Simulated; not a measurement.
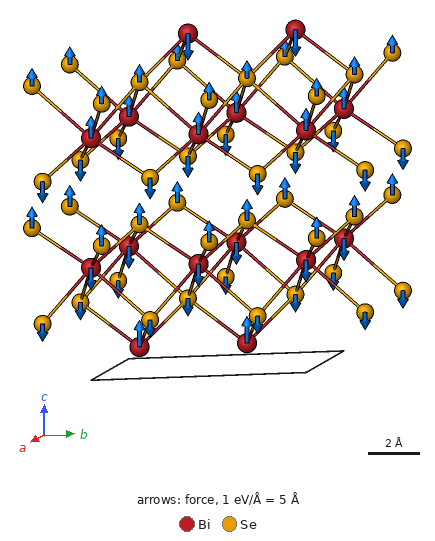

Starting geometry of a slab of composition BiSe (cut from the R-3m phase) with the computed forces as blue arrows. Style: ball-and-stick. Shown: the 1 × 2 repeat of the cell, outlined in the plane, without the vacuum, slightly off an axis.

Case: (0 0 1) slab, atoms relaxed. The slab is the (0 0 1) face of Bi3Se4.

These are results of DFT PBEsol, scalar-relativistic, plane waves, PAW, not measurements.

Input file:
```yaml
crystal:
  lattice:
    - [4.3023886263, 0.0, 0.0]
    - [-2.1511943131, 3.7259778473, 0.0]
    - [0.0, 0.0, 27.3048337813]
  atoms:
    - { symbol: Bi, position: [0.6666666667, 0.3333333333, 0.27467664] }
    - { symbol: Se, position: [0.3333333333, 0.6666666667, 0.3339468581] }
    - { symbol: Bi, position: [0.0, 0.0, 0.4042144152] }
    - { symbol: Se, position: [0.6666666667, 0.3333333333, 0.4559371717] }
    - { symbol: Se, position: [0.3333333333, 0.6666666667, 0.5440628283] }
    - { symbol: Bi, position: [0.0, 0.0, 0.5957855848] }
    - { symbol: Se, position: [0.6666666667, 0.3333333333, 0.6660531419] }
    - { symbol: Bi, position: [0.3333333333, 0.6666666667, 0.72532336] }
basis:
  ecutwfc: 420
kpoints:
  mp_grid: { grid: [9, 9, 1] }
hamiltonian:
  xc: pbesol
scf:
  occupations: { method: gaussian, width: 0.1 }
output:
  forces: true
  eigenvalues: true
  write_density: true
  write_potential: true
  elf: true
  volumetric_format: npy
relax:
  adjacent_minimum: "off"
  f_tol: 0.02
  max_steps: 60
efield:
  axis: 3
  dipole_correction: true
  ramp_width: 0.04
```

Launched with:
```bash
dft run input.yaml --threads 1 --pin off --max-ram 2560MiB --backend cpu --events-out ev --progress --plain --runs-dir out
```

> What follows when this structure is relaxed?

It isn't relaxed: the largest force vector, on Bi atoms, is 0.22 eV/Å. The final displacements follow the starting forces only in part (cosine between the two patterns 0.40). After 4 accepted moves (5 points after the start) the energy has fallen by 37.6 meV per cell of the calculation. The largest force component goes from 0.22 to 0.011 eV/Å. 1 step only repeated the SCF at the same geometry. The largest moves relative to the layer's centre, 0.20 Å, are those of Bi1 and Bi8. Bi8 goes along the normal (−c). Largest moves by element: Bi 0.20 Å, Se 0.09 Å. The cell stays as it was. Near-neighbour distances that change, for instance: Bi1–Se2 2.965 → 2.895 Å, Bi3–Se4 2.857 → 2.865 Å, Bi6–Se7 3.139 → 3.143 Å. Bond angles that change, for instance: Se2–Bi1–Se2 93.0° → 96.0°, Bi1–Se2–Bi1 93.0° → 96.0°, Bi1–Se2–Bi3 175.4° → 173.1°.

Time and hardware: the PBEsol relaxation behind this (8 atoms in its input) needed 4.6 min on one thread of Arm Neoverse V2, with a peak memory of 0.73 GiB. The host was shared, and the program was a development build.
